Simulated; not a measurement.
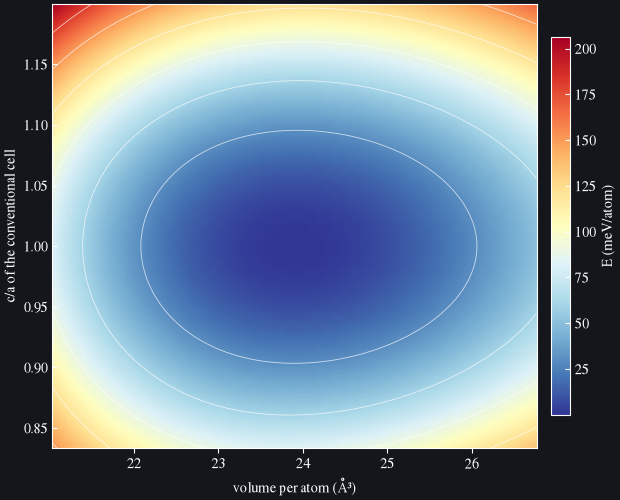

Ge (Fd-3m, No. 227; 2 atoms in the cell). The energy is mapped over volume and the cell's shape. The first coordinate is: volume per atom; the second: c/a of the conventional cell. Nothing is relaxed (symmetry fixes all fractional coordinates). Grid: 7 × 7 points. Points are written as (first, second). Energies: meV/atom, counted from the lowest grid point. 4 points of the grid have a gap on the k-mesh. This map comes from DFT PBE, scalar-relativistic, plane waves, PAW. Settings: cutoff 420 eV, k-mesh 14×14×14, gaussian smearing 0.15 eV, no spin polarisation.

Drawn: a smooth colour map with a few white contour lines. Between grid points the surface is interpolated.

The lowest grid point is at (23.90 Å³, 1.000). No other kind of well shows on this grid. The highest grid point, (21.03 Å³, 1.200), lies 206 meV/atom above the lowest. Round the minimum the two coordinates are nearly uncoupled.

The level of theory is changed to DFT LDA, scalar-relativistic, plane waves, PAW; with it change k-mesh 16×16×16 (before 14×14×14), the cell, relaxed at the new level (first cell vector 3.975 Å, before 4.074 Å); the new grid has 7 × 7 points. 3 points of the grid have a gap on the k-mesh.

> How does the landscape change?

The minimum (interpolated where it lies between grid points) moves from (23.90 Å³, 1.000) to (22.21 Å³, 1.000). The curvature at the minimum changes from about 0.031 to 0.04 eV/(Å³)² along volume per atom and by less than a tenth (about 14) eV per unit squared along c/a of the conventional cell (per cell).

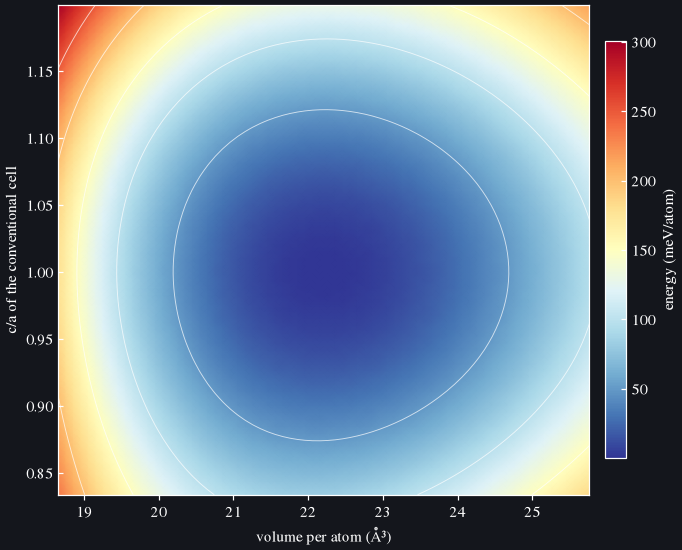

The map after the change, on a colour scale of its own. The picture shows a smooth colour map with a few white contour lines. Between grid points the surface is interpolated.

Timing: of two timed runs behind this (inputs of 2 atoms), the shorter took 4.9 min of wall time and the longer 7.6 min, on one thread of AMD EPYC 7R43 (Zen 3) or Intel Xeon 6975P-C (Granite Rapids). Launch command: `dft run input.yaml --threads 1 --pin off --max-ram 2048MiB --backend cpu --events-out ev --progress --plain --runs-dir out`. The hosts were shared, so the times are rough. The program was a development build.
